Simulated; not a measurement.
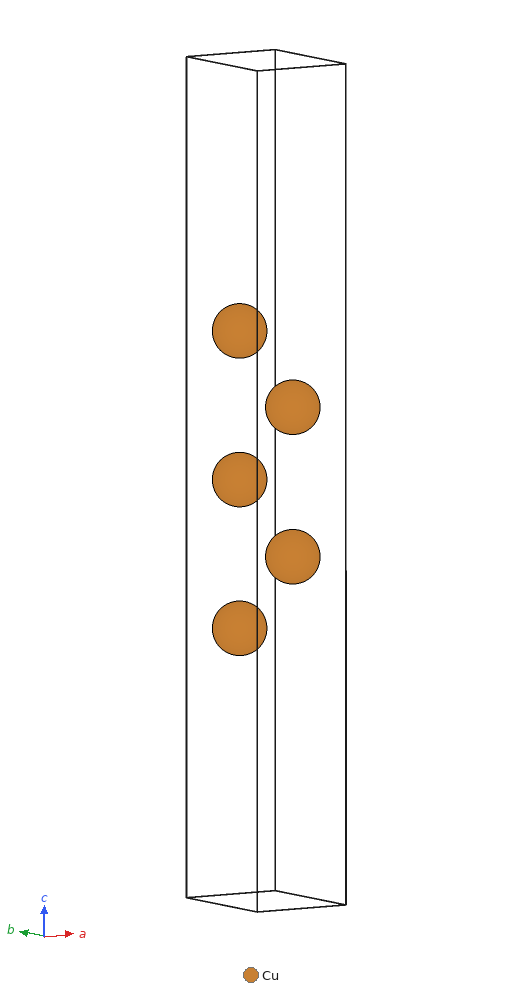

The crystal in a spheres-only representation, seen from a general direction. The simulation cell is drawn as a box. Cell: a = 2.521 Å, b = 2.521 Å, c = 23.233 Å, α = 90.00°, β = 90.00°, γ = 120.00°.

What structure is drawn here?

- The element is copper.
- The cell holds five atoms.
- Cu takes three kinds of site: 2h with nine Cu at about 2.5 Å; 2i with twelve Cu in an anticuboctahedral arrangement at about 2.5 Å; 1d with twelve Cu in an anticuboctahedral arrangement at about 2.5 Å.

It goes back to a structure based on an entry of the Materials Project, from which, or from its relaxed cell, a slab was cut. The atoms were relaxed in a fixed cell with DFT PBEsol, scalar-relativistic, plane waves, PAW.
